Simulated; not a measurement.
## Single-point calculation, with input and output: PtTe$_{2}$

PtTe$_{2}$ (P-3m1, 3 atoms in the cell), set up with DFT, HSE06, plane waves, PAW.

The structure derives from an entry of the Crystallography Open Database. The geometry comes from this level: r2scan-rvv10.

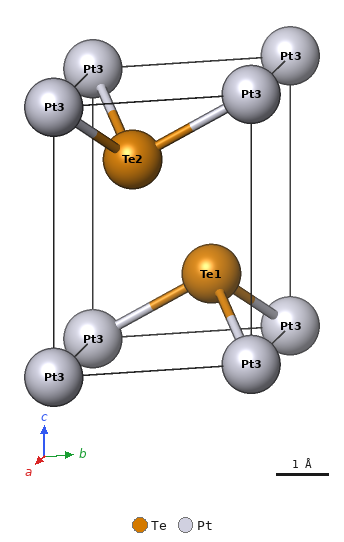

Figure 1. The structure as given in the input (ball-and-stick view of the cell of the calculation, seen slightly off an axis; atoms are numbered from 1 in the order of the input). Near neighbours in the crystal (not all of them lie inside the picture): Te has 3 Pt at 2.70 Å; Pt has 6 Te at 2.70 Å.

Input file
```yaml
crystal:
  lattice:
    - [4.0381735148, 0.0, 0.0]
    - [-2.0190867574, 3.4971608487, 0.0]
    - [0.0, 0.0, 5.3109405973]
  atoms:
    - { symbol: Te, position: [0.3333333333, 0.6666666667, 0.2568471022] }
    - { symbol: Te, position: [0.6666666667, 0.3333333333, 0.7431528978] }
    - { symbol: Pt, position: [0.0, 0.0, 0.0] }
kpoints:
  mp_grid: { grid: [6, 6, 2] }
hamiltonian:
  xc: hse06
scf:
  occupations: { method: fermi_dirac, width: 0.02 }
  n_extra_bands: 4
  max_iter: 50
output:
  forces: true
  stress: true
  eigenvalues: true
total_charge: 100
```

Machine: 4 CPU threads, shared host.

Run as:
```bash
dft run input.yaml --threads 4 --pin off --max-ram 3686MiB --backend cpu --events-out ev --progress --plain --runs-dir out
```

Log
```
Error: inconsistent input (total_charge): 100 leaves -50.000 electrons of the 50 valence electrons — a charged cell must keep at least one electron
```

What the run reported

| quantity | value |
| --- | --- |
| outcome | refused by the program |
| space group (tolerance 0.01 Å) | P-3m1 (164) |

Some settings of this run were drawn to be unusual or wrong. The program refused the input: “inconsistent input (total_charge): 100 leaves -50.000 electrons of the 50 valence electrons — a charged cell must keep at least one electron”

The run behind this (3 atoms in its input) lasted 1.6 s of wall time on 4 threads (processor not recorded). The program was a development build.
